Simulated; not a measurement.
Structure data:

```
CELL_PARAMETERS angstrom
3.72200 0.00000 0.00000
0.00000 3.72200 0.00000
0.00000 0.00000 3.75922
ATOMIC_POSITIONS crystal
Cu 0.00000 0.50000 0.50000
Cu 0.50000 0.00000 0.50000
Cu 0.50000 0.50000 0.00000
Pd 0.00000 0.00000 0.00000
```

What crystal do these data define?

Chemical formula Cu$_{3}$Pd. Strictly the space group is P4/mmm (No. 123, within 0.01 Å). It is a distorted form of a primitive cubic structure, space group Pm-3m (No. 221) within 0.25 Å: Cu₃Au (L1₂) type. In the cell are 3 Cu, 1 Pd, which makes 1 formula unit. Cu sits among eight Cu and four Pd in a cuboctahedral arrangement (2.63 to 2.65 Å to Cu, 2.63 to 2.65 Å to Pd). Pd sits among twelve Cu in a cuboctahedral arrangement at 2.63 to 2.65 Å. The bonds build a three-dimensional framework.

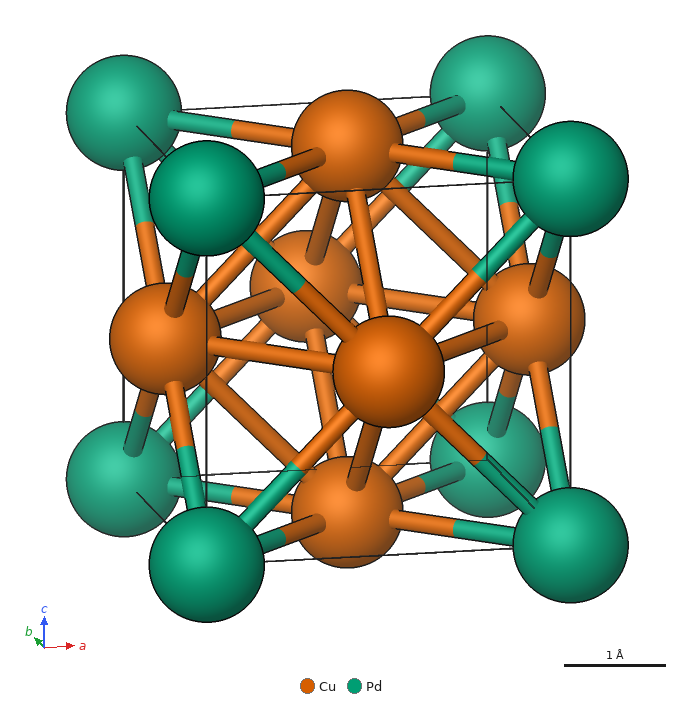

Drawn in the ball-and-stick manner and seen slightly off an axis. The wireframe shows the unit cell.

The initial geometry was a structure as deposited in the Crystallography Open Database. The cell was then strained or its atoms displaced on purpose. A calculation with the program used it as input.

At this level of theory the run's own cell isn't at rest (stretched, at -10 GPa), so its distances can differ from those at equilibrium, the more so the softer the solid.

Run time: the run behind this (4 atoms in its input) took 5.6 s of wall time on one thread of Intel Xeon 6975P-C (Granite Rapids), with a peak memory of 0.52 GiB. The command was `dft run input.yaml --threads 1 --pin off --max-ram 4096MiB --backend cpu --events-out ev --progress --plain --runs-dir out`. The host was shared with other jobs. The program was a development build.
